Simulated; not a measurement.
System: NaH, space group Fm-3m (No. 225).

The given structure:
```
CELL_PARAMETERS angstrom
0.00000 2.41637 2.41637
2.41637 0.00000 2.41637
2.41637 2.41637 0.00000
ATOMIC_POSITIONS crystal
Na 0.00000 0.00000 0.00000
H 0.50000 0.50000 0.50000
```

Input of one of the runs behind the figure:
```
crystal:
  lattice:
    - [0.0, 2.4163655656, 2.4163655656]
    - [2.4163655656, 0.0, 2.4163655656]
    - [2.4163655656, 2.4163655656, 0.0]
  atoms:
    - { symbol: Na, position: [0.0, 0.0, 0.0] }
    - { symbol: H, position: [0.5, 0.5, 0.5] }
basis:
  ecutwfc: 420
  ecutrho_ratio: 4
kpoints:
  mp_grid: { grid: [12, 12, 12] }
  band_path:
    path:
      - [[0.0, 0.0, 0.0], [0.5, 0.0, 0.5], [0.625, 0.25, 0.625]]
      - [[0.375, 0.375, 0.75], [0.0, 0.0, 0.0], [0.5, 0.5, 0.5], [0.5, 0.25, 0.75], [0.5, 0.0, 0.5]]
    npoints: 14
hamiltonian:
  xc: pbe
scf:
  occupations: { method: gaussian, width: 0.05 }
  n_extra_bands: 11
output:
  forces: true
  stress: true
  eigenvalues: true
  populations: true
  dos: { projected: true, de: 0.02, nscf_kmesh: { grid: [18, 18, 18] } }
  bader: true
  write_density: true
  write_potential: true
  elf: true
  volumetric_format: npy
```

Command:
```bash
dft run input.yaml --threads 2 --pin off --max-ram 2662MiB --backend cpu --events-out ev --progress --plain --runs-dir out
```

Calculation: plane-wave density functional theory, PAW datasets, Gaussian smearing 0.05 eV: equation of state, the given cell scaled in volume with shape and atoms relaxed at each volume (as far as symmetry leaves them free); third-order Birch-Murnaghan fit. Level: PBE, no spin polarisation.

- PAW set: soft_2
- wave cutoff: 420 eV
- k mesh: 12×12×12

V(given) is 14.11 Å³/atom.

What does the calculation give for the energy above the given cell against V/V(given)? The V/V(given) takes the values 0.96, 0.98, 1.00, 1.02, 1.04.

A third-order Birch–Murnaghan fit gives V0 = 14.10 Å³/atom, B0 = 23.2 GPa and B′ = 3.6. The energy above the given cell is 1.70 meV/atom at V/V(given) 0.96 and 1.58 meV/atom at 1.04; the lowest computed point is at V/V(given) 1.00 (0.00 meV/atom).

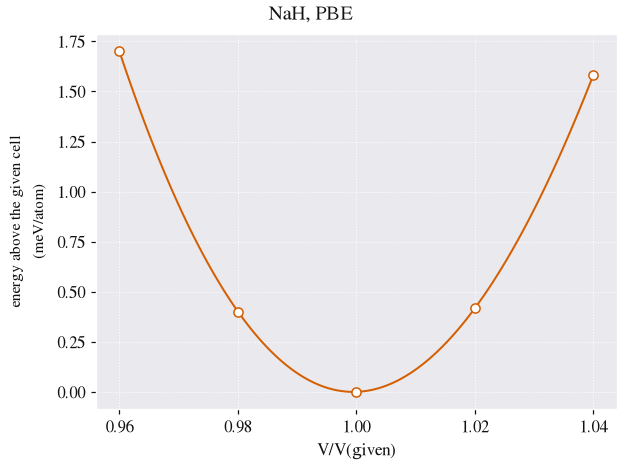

Time and hardware: 5 of the runs behind this (PBE single point; inputs of 2 atoms) took 0.65 to 6.2 s of wall time each (median 0.67 s), on 2 threads of Arm Neoverse V1. The hosts were shared, so the times are rough. The program was a development build.
